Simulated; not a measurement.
## Run report: TaN, single-point calculation (part 2 of 2)

Continued. System: TaN (slab, 24 atoms in the cell). Method: DFT PBE+D3(BJ), scalar-relativistic, plane waves, PAW, no spin polarisation; cutoff 420 eV, 3×3×1 k-mesh, Gaussian smearing of 0.1 eV. The structure derives from an entry of the Crystallography Open Database. It belongs to a series of runs on one base structure; here: the slab at its places in the relaxed adsorbed structure.

Geometry of the input (Å; fractional positions):
```
5.7616  0.0000  0.0000
0.0000  5.8570  0.0000
0.0000  0.0000  26.6653
N  0.0000  0.7500  0.3000
N  0.0000  0.2500  0.3000
N  0.5000  0.7500  0.3000
N  0.5000  0.2500  0.3000
Ta 0.2500  0.0000  0.3317
Ta 0.2500  0.5000  0.3317
Ta 0.7500  0.0000  0.3317
Ta 0.7500  0.5000  0.3317
N  0.0000  0.5000  0.3951
N  0.0000  0.0000  0.3951
N  0.5000  0.5000  0.3951
N  0.5000  0.0000  0.3951
Ta 0.2490  0.7505  0.4286
Ta 0.2491  0.2493  0.4273
Ta 0.7509  0.7505  0.4286
Ta 0.7509  0.2493  0.4273
N  -0.0001  0.2536  0.4939
N  -0.0000  0.7541  0.4950
N  0.5000  0.2472  0.4860
N  0.5000  0.7448  0.4907
Ta 0.2580  0.4942  0.5233
Ta 0.2644  0.0047  0.5260
Ta 0.7419  0.4942  0.5233
Ta 0.7355  0.0047  0.5260
```

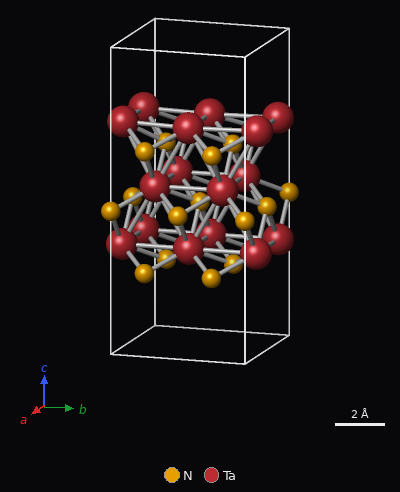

Figure 1. The structure (ball-and-stick view of the cell of the calculation, with the vacuum cut short, seen slightly off an axis).

What the program printed, continued
```
SCF iter   1: F=—  HF=-123818.800514 eV  |F-HF|=—  |Δ(HF+E_count)|=         —  Δρ=1.30e-2  dr2=3.86e1  ethr=1.77e-3  p=-0.118 e·Å  D=-2.37e-2 V/Å  ΔV_dip=0.63 eV  dr2_dipole=1.26e1  V_vac-E_F(+/−)=5.64/5.01 eV  ⟨swp⟩=9.4  Hψ=3369  notcnv=0  defer=3
efield: sawtooth ramp at fractional position 0.8930 (placed from the atoms, in the widest stretch of the axis that holds none; the zero of the levels goes with the place), width 0.0400; the density the first Hamiltonian is built on has a dipole p = -0.118 e·Å; the dipole correction subtracts the counter field D = -2.37e-2 V/Å, which shifts the + side's vacuum level by +0.63 eV against the − side's; the planar-averaged density in the ramp window peaks in size at 3.4e-6 e/Å³
preconditioner: auto → LDOS  [insulator: Δε(μ)=0.216 eV  Ē_g=8.746 eV  σ=0.100 eV  W_gap=0.52  n_scr=132 (ndim 8)  ℏωp=13.6 eV  f_vac=0.638  D(μ)=10.16/eV (n_scr^D=44)  ε∞_Penn≈3.4  β→1.0]
SCF iter   2: F=—  HF=-123817.567185 eV  |F-HF|=—  |Δ(HF+E_count)|=    1.23e0  Δρ=1.08e-2  dr2=5.59e0  ethr=1.77e-3  p=0.067 e·Å  D=1.34e-2 V/Å  ΔV_dip=-0.36 eV  dr2_dipole=1.29e0  V_vac-E_F(+/−)=5.27/5.63 eV  ⟨swp⟩=3.4  Hψ=1010  notcnv=0  defer=83
SCF iter   3: F=—  HF=-123817.309389 eV  |F-HF|=—  |Δ(HF+E_count)|=   2.58e-1  Δρ=6.78e-3  dr2=1.82e0  ethr=1.77e-3  p=0.167 e·Å  D=3.35e-2 V/Å  ΔV_dip=-0.89 eV  dr2_dipole=2.50e-1  V_vac-E_F(+/−)=5.36/6.26 eV  ⟨swp⟩=3.4  Hψ=962  notcnv=0  defer=78
SCF iter   4: F=—  HF=-123817.162686 eV  |F-HF|=—  |Δ(HF+E_count)|=   1.47e-1  Δρ=2.40e-3  dr2=2.30e-1  ethr=8.45e-4  p=0.205 e·Å  D=4.12e-2 V/Å  ΔV_dip=-1.10 eV  dr2_dipole=5.75e-2  V_vac-E_F(+/−)=5.27/6.37 eV  ⟨swp⟩=3.2  Hψ=889  notcnv=0  defer=78
SCF iter   5: F=—  HF=-123817.152947 eV  |F-HF|=—  |Δ(HF+E_count)|=   9.74e-3  Δρ=8.81e-4  dr2=1.06e-2  ethr=1.06e-4  p=0.187 e·Å  D=3.76e-2 V/Å  ΔV_dip=-1.00 eV  dr2_dipole=3.24e-4  V_vac-E_F(+/−)=5.31/6.31 eV  ⟨swp⟩=2.0  Hψ=836  notcnv=0  defer=78
SCF iter   6: F=—  HF=-123817.153054 eV  |F-HF|=—  |Δ(HF+E_count)|=   1.06e-4  Δρ=4.53e-4  dr2=9.30e-3  ethr=4.91e-6  p=0.184 e·Å  D=3.70e-2 V/Å  ΔV_dip=-0.99 eV  dr2_dipole=2.07e-3  V_vac-E_F(+/−)=5.32/6.31 eV  ⟨swp⟩=2.6  Hψ=981  notcnv=0  defer=78
SCF iter   7: F=—  HF=-123817.152917 eV  |F-HF|=—  |Δ(HF+E_count)|=   1.36e-4  Δρ=1.90e-4  dr2=6.81e-4  ethr=4.31e-6  p=0.185 e·Å  D=3.72e-2 V/Å  ΔV_dip=-0.99 eV  dr2_dipole=4.93e-5  V_vac-E_F(+/−)=5.33/6.32 eV  ⟨swp⟩=2.0  Hψ=842  notcnv=0  defer=78
SCF iter   8: F=—  HF=-123817.152951 eV  |F-HF|=—  |Δ(HF+E_count)|=   3.40e-5  Δρ=9.07e-5  dr2=1.14e-4  ethr=3.15e-7  p=0.185 e·Å  D=3.72e-2 V/Å  ΔV_dip=-0.99 eV  dr2_dipole=1.38e-5  V_vac-E_F(+/−)=5.33/6.32 eV  ⟨swp⟩=3.0  Hψ=1009  notcnv=0  defer=78
SCF iter   9: F=—  HF=-123817.152962 eV  |F-HF|=—  |Δ(HF+E_count)|=   1.10e-5  Δρ=5.20e-5  dr2=3.31e-5  ethr=5.28e-8  p=0.184 e·Å  D=3.71e-2 V/Å  ΔV_dip=-0.99 eV  dr2_dipole=1.13e-7  V_vac-E_F(+/−)=5.33/6.32 eV  ⟨swp⟩=2.2  Hψ=881  notcnv=0  defer=78
SCF iter  10: F=—  HF=-123817.152490 eV  |F-HF|=—  |Δ(HF+E_count)|=   4.72e-4  Δρ=2.80e-5  dr2=1.34e-5  ethr=1.53e-8  p=0.184 e·Å  D=3.70e-2 V/Å  ΔV_dip=-0.99 eV  dr2_dipole=2.86e-8  V_vac-E_F(+/−)=5.34/6.32 eV  ⟨swp⟩=2.8  Hψ=916  notcnv=0  defer=78
SCF iter  11: F=—  HF=-123817.152494 eV  |F-HF|=—  |Δ(HF+E_count)|=   4.18e-6  Δρ=1.14e-5  dr2=1.47e-6  ethr=6.22e-9  p=0.184 e·Å  D=3.70e-2 V/Å  ΔV_dip=-0.99 eV  dr2_dipole=2.06e-8  V_vac-E_F(+/−)=5.34/6.32 eV  ⟨swp⟩=2.0  Hψ=871  notcnv=0  defer=78
SCF iter  12: F=—  HF=-123817.152495 eV  |F-HF|=—  |Δ(HF+E_count)|=   8.69e-7  Δρ=6.31e-6  dr2=5.28e-7  ethr=6.83e-10  p=0.184 e·Å  D=3.70e-2 V/Å  ΔV_dip=-0.99 eV  dr2_dipole=2.35e-11  V_vac-E_F(+/−)=5.34/6.32 eV  ⟨swp⟩=3.4  Hψ=1194  notcnv=0  defer=78
SCF iter  13: F=—  HF=-123817.152496 eV  |F-HF|=—  |Δ(HF+E_count)|=   3.71e-7  Δρ=3.24e-6  dr2=1.11e-7  ethr=2.44e-10  p=0.184 e·Å  D=3.70e-2 V/Å  ΔV_dip=-0.99 eV  dr2_dipole=3.36e-11  V_vac-E_F(+/−)=5.34/6.32 eV  ⟨swp⟩=2.0  Hψ=870  notcnv=0  defer=78
SCF iter  14: F=-123817.152496 eV  HF=-123817.152496 eV  |F-HF|=2.48e-7  |Δ(HF+E_count)|=   1.92e-7  Δρ=1.53e-6  dr2=1.66e-8  ethr=4.63e-11  p=0.184 e·Å  D=3.70e-2 V/Å  ΔV_dip=-0.99 eV  dr2_dipole=1.40e-11  V_vac-E_F(+/−)=5.34/6.32 eV  ⟨swp⟩=23.8  Hψ=3968  notcnv=0
SCF 1 converged in 14 iterations: F = -123817.152496 eV  dr2 = 1.66e-8
  greatest PAW one-centre occupation: 0.999 electrons in one spin orbital (limit 2), on the Ta atom at site 15 (counted from 0), in its partial waves of l = 0
SCF converged after 14 iterations
Free energy (F): -123817.152496 eV
Harris-Foulkes:  -123817.152496 eV  (|F-HF|=2.48e-7)
Internal energy: -123817.095466 eV  (E = F + TS)
E sigma→0 (E₀):  -123817.123981 eV
Entropy (-TS):   -0.057030 eV (-2.376 meV/atom)
Fermi energy:    1.614277 eV
Dipole field:    D = 0.037001 V/Å  (p = 0.184001 e·Å, saw-weighted, corrected)
Work function:   Φ+ = 5.3364 eV   Φ− = 6.3231 eV
Levels:          The Fermi level and band energies are counted from a zero that moves with the ramp; work functions are not
--- Per-component energies (eV) ---
  E_band       = -4508.348023
  E_kinetic    = 5941.774842
  E_local      = -293789.145572  (includes V_loc(G=0)·N_el)
  E_nonlocal   = 715.265097
  E_hartree    = 143784.031641
  E_xc         = -3338.673981
  E_vxc        = -3360.290378  (∫ρ·V_xc dr)
  E_paw        = -102283.624125  (= ΣΔE_a)
  E_vpaw       = -1582.724780  (= ΣTr[D̂ρ^β])
  E_aug_tail   = 0.002524  (compensation charges beyond the density's cutoff)
  E_efield     = 0.003404  (sawtooth field / dipole correction)
  E_vefield    = -1.282775  (∫n·V_field dr)
  E_ewald      = 125160.932052
  E_disp       = -7.661351  (pairwise vdW)
  E_smearing   = -0.057030  (= −TS)
  E_closure    = -0.000000  (closes the sum)
  Σ components = -123817.152496   (vs F -123817.152496, Δ=0.00e0)
--- Forces (eV/Å), atoms counted from 1 ---
  atom   1  N     -0.00002609    -0.00451253     2.97454613
  atom   2  N     -0.00002929     0.00508284     2.93709589
  atom   3  N      0.00000454    -0.00027099     2.97650080
  atom   4  N      0.00000542    -0.00499993     2.94825707
  atom   5  Ta     0.04239885    -0.03866267    -3.33179563
  atom   6  Ta     0.03185826     0.03647278    -3.29019999
  atom   7  Ta    -0.04252421    -0.03869039    -3.33160019
  atom   8  Ta    -0.03196747     0.03649986    -3.28960960
  atom   9  N     -0.00089699     0.07978097     0.45508921
  atom  10  N     -0.00091369    -0.05311679     0.48605417
  atom  11  N     -0.00060219     0.06573943     0.19479259
  atom  12  N     -0.00059249    -0.11410773     0.20631203
  atom  13  Ta     0.17463652    -0.02001682     0.06430421
  atom  14  Ta    -0.13133179     0.02508485     0.17492793
  atom  15  Ta    -0.17571328    -0.02041921     0.06370319
  atom  16  Ta     0.13147023     0.02461746     0.17353952
  atom  17  N      0.00087155    -0.24550333    -0.35858903
  atom  18  N      0.00033707    -0.24514130    -0.04187966
  atom  19  N     -0.00070233     0.05688638     1.72135524
  atom  20  N     -0.00010047     0.41373543     0.06195448
  atom  21  Ta    -0.75741986     0.27128357    -0.11489908
  atom  22  Ta    -1.26661375    -0.25083325    -0.78390328
  atom  23  Ta     0.75942563     0.27179218    -0.11401949
  atom  24  Ta     1.26842606    -0.25069487    -0.78189549
  max |Σ_I F_I| component: 4.10e-5 eV/Å
--- Band table (eV; the first three rows and the last of 5) ---
  k-point 0: bands = ["-66.8269", "-66.7778", "-66.7687", "-66.7246", "-66.5464", "-66.4969", "-66.4873", "-66.4383", "-66.4298", "-66.3951", "-66.3819", "-66.3482", "-33.8954", "-33.8629", "-33.7430", "-33.6980", "-33.6880", "-33.6461", "-33.5706", "-33.5580", "-33.4880", "-33.4248", "-33.3734", "-33.2900", "-33.2634", "-33.2609", "-33.2150", "-33.1562", "-33.1471", "-33.1162", "-33.0929", "-33.0172", "-32.9987", "-32.9903", "-32.9604", "-32.9214", "-32.8960", "-32.8523", "-32.8495", "-32.8252", "-32.7971", "-32.7603", "-32.7465", "-32.7083", "-32.5424", "-32.4961", "-32.4769", "-32.4122", "-15.4030", "-14.3094", "-14.0687", "-13.7867", "-13.7104", "-13.6091", "-13.4712", "-13.3828", "-12.4508", "-11.6483", "-11.1194", "-11.0584", "-6.8577", "-6.0942", "-6.0097", "-5.7669", "-5.7555", "-5.3105", "-5.1552", "-5.1417", "-4.8943", "-4.5925", "-4.2108", "-3.9816", "-3.8294", "-3.4940", "-3.4420", "-3.3570", "-3.2799", "-3.0895", "-2.8846", "-2.7246", "-2.5547", "-2.4983", "-2.4629", "-2.2460", "-2.0424", "-1.8413", "-1.8090", "-1.7006", "-1.6577", "-1.5609", "-1.3750", "-1.1041", "-1.0875", "-1.0305", "-0.8208", "-0.3184", "-0.0667", "0.3580", "0.3703", "0.5163", "0.6608", "0.7295", "0.7863", "0.7939", "0.9293", "0.9553", "1.5779", "1.6477", "1.8846", "2.5774", "2.7448", "3.0525", "3.1044", "3.2998", "3.4403", "4.0375", "4.2606", "4.3309", "4.4011", "4.7797", "4.8547", "4.9047", "4.9920", "5.0250", "5.1516", "5.2697", "5.3534", "5.3775", "5.4190", "5.5534", "5.5784", "5.5954"]
  k-point 1: bands = ["-66.8196", "-66.7852", "-66.7608", "-66.7326", "-66.5403", "-66.4934", "-66.4912", "-66.4440", "-66.4213", "-66.4037", "-66.3736", "-66.3566", "-33.8598", "-33.7814", "-33.7073", "-33.6570", "-33.5917", "-33.5539", "-33.5272", "-33.4912", "-33.3860", "-33.3511", "-33.3456", "-33.3282", "-33.3000", "-33.2893", "-33.2481", "-33.2072", "-33.1903", "-33.1308", "-33.1243", "-33.0246", "-33.0144", "-32.9784", "-32.9545", "-32.9229", "-32.9067", "-32.8810", "-32.8600", "-32.8539", "-32.8092", "-32.7835", "-32.7702", "-32.7534", "-32.6618", "-32.5647", "-32.5262", "-32.4934", "-15.0605", "-14.3227", "-14.0660", "-13.8776", "-13.7436", "-13.6384", "-13.5572", "-13.4512", "-12.1273", "-11.4852", "-11.4667", "-11.1893", "-6.3714", "-5.7564", "-5.6549", "-5.5961", "-5.5390", "-5.4158", "-5.3858", "-5.0654", "-5.0165", "-4.4303", "-4.4130", "-3.9377", "-3.6851", "-3.5916", "-3.5173", "-3.3264", "-3.1968", "-2.9433", "-2.8017", "-2.7341", "-2.6898", "-2.5727", "-2.5178", "-2.4542", "-2.3059", "-2.1309", "-1.8692", "-1.5604", "-1.4737", "-1.3164", "-1.2229", "-1.0102", "-0.9741", "-0.6264", "-0.2457", "-0.0544", "0.1092", "0.1672", "0.2721", "0.3063", "0.4594", "0.5908", "0.9188", "1.0184", "1.0300", "1.1355", "1.2690", "1.3829", "1.6439", "2.3703", "2.3865", "2.5788", "2.9209", "3.3922", "3.4917", "3.7619", "3.9564", "3.9814", "4.0877", "4.1472", "4.3651", "4.3697", "4.6562", "4.7544", "4.7775", "4.9314", "4.9961", "5.0697", "5.1594", "5.2782", "5.4769", "5.5929"]
  k-point 2: bands = ["-66.8182", "-66.7781", "-66.7677", "-66.7342", "-66.5341", "-66.5093", "-66.4751", "-66.4506", "-66.4179", "-66.3939", "-66.3834", "-66.3599", "-33.8278", "-33.7354", "-33.7273", "-33.6119", "-33.5828", "-33.5330", "-33.5265", "-33.4860", "-33.4574", "-33.3676", "-33.2550", "-33.2375", "-33.2066", "-33.1939", "-33.1839", "-33.1753", "-33.1669", "-33.1428", "-33.0740", "-33.0730", "-33.0633", "-33.0449", "-33.0169", "-32.9921", "-32.9638", "-32.9420", "-32.9319", "-32.8765", "-32.8303", "-32.7816", "-32.7751", "-32.7595", "-32.7307", "-32.6816", "-32.4753", "-32.4334", "-14.9718", "-14.1546", "-14.0384", "-13.9414", "-13.7686", "-13.6232", "-13.5848", "-13.4931", "-12.1580", "-11.4949", "-11.4901", "-11.2285", "-5.9477", "-5.9186", "-5.7939", "-5.7252", "-5.6335", "-5.5416", "-5.4029", "-4.6140", "-4.3449", "-4.2620", "-4.2178", "-3.9886", "-3.9440", "-3.6336", "-3.5675", "-3.3939", "-3.3519", "-3.2756", "-3.1819", "-3.0407", "-2.9701", "-2.5248", "-2.3546", "-2.2836", "-2.2109", "-2.1602", "-2.0841", "-1.9466", "-1.8879", "-1.7432", "-1.0744", "-0.8137", "-0.5077", "-0.2142", "-0.1327", "-0.1205", "0.0195", "0.1346", "0.4139", "0.4843", "0.5678", "0.7976", "1.0095", "1.0719", "1.1542", "1.1892", "1.3426", "1.5835", "1.7994", "2.3986", "2.5914", "2.6037", "2.6723", "2.7623", "3.4074", "3.6185", "3.7950", "4.0910", "4.3299", "4.3672", "4.4700", "4.5659", "4.6506", "4.7108", "4.8071", "5.0117", "5.2281", "5.2813", "5.3378", "5.4233", "5.4516", "5.5330"]
  k-point 4: bands = ["-66.8113", "-66.7755", "-66.7690", "-66.7425", "-66.5281", "-66.5035", "-66.4811", "-66.4564", "-66.4094", "-66.3920", "-66.3856", "-66.3684", "-33.7037", "-33.6752", "-33.6166", "-33.5829", "-33.4952", "-33.4588", "-33.4535", "-33.4200", "-33.4063", "-33.3759", "-33.2984", "-33.2744", "-33.2390", "-33.2256", "-33.2196", "-33.1703", "-33.1574", "-33.1498", "-33.1011", "-33.0973", "-33.0882", "-33.0337", "-33.0251", "-32.9977", "-32.9812", "-32.9423", "-32.9295", "-32.8800", "-32.8572", "-32.8353", "-32.8082", "-32.7837", "-32.7411", "-32.7009", "-32.6366", "-32.5890", "-14.7124", "-14.1925", "-14.0173", "-13.8877", "-13.7804", "-13.7128", "-13.6304", "-13.5721", "-11.9184", "-11.4650", "-11.4616", "-11.4552", "-5.6238", "-5.5592", "-5.4005", "-5.3136", "-5.2316", "-5.2011", "-5.1037", "-4.7910", "-4.5185", "-4.1640", "-4.0508", "-3.9539", "-3.8741", "-3.7133", "-3.6546", "-3.5950", "-3.5095", "-3.4600", "-3.1499", "-3.0785", "-3.0545", "-3.0119", "-2.8168", "-2.6089", "-2.2695", "-2.2577", "-1.9144", "-1.8910", "-1.4561", "-1.4475", "-1.3315", "-0.9703", "-0.8948", "-0.2602", "-0.0947", "-0.0476", "0.1334", "0.2163", "0.2544", "0.3474", "0.4102", "0.5564", "0.6706", "0.9631", "1.1248", "1.1816", "1.3609", "1.3722", "1.6707", "1.7484", "1.8593", "2.5688", "3.1892", "3.4371", "3.6200", "3.8112", "3.9314", "3.9933", "4.1276", "4.2877", "4.4757", "4.5144", "4.7175", "4.7578", "4.8300", "4.9404", "5.0510", "5.1589", "5.2006", "5.2798", "5.4132", "5.6294"]
```

Summary

```csv
quantity,value
outcome,converged
electrons treated,216
free energy,−123817.1525 eV
"work function, top face",5.34 eV
"work function, bottom face",6.32 eV
Fermi energy,1.614 eV
gap on the k-point mesh,none (metallic)
work function (upper face),5.34 eV
largest force (length of the vector),3.332 eV/Å
hardware,"4 threads of Intel Xeon @ 2.70GHz, 189 GiB of memory available, shared host"
wall time,22 s (CPU time 84 s)
peak memory,2.2 GiB
```

Remarks

Spin–orbit coupling is left out, which matters for Ta.
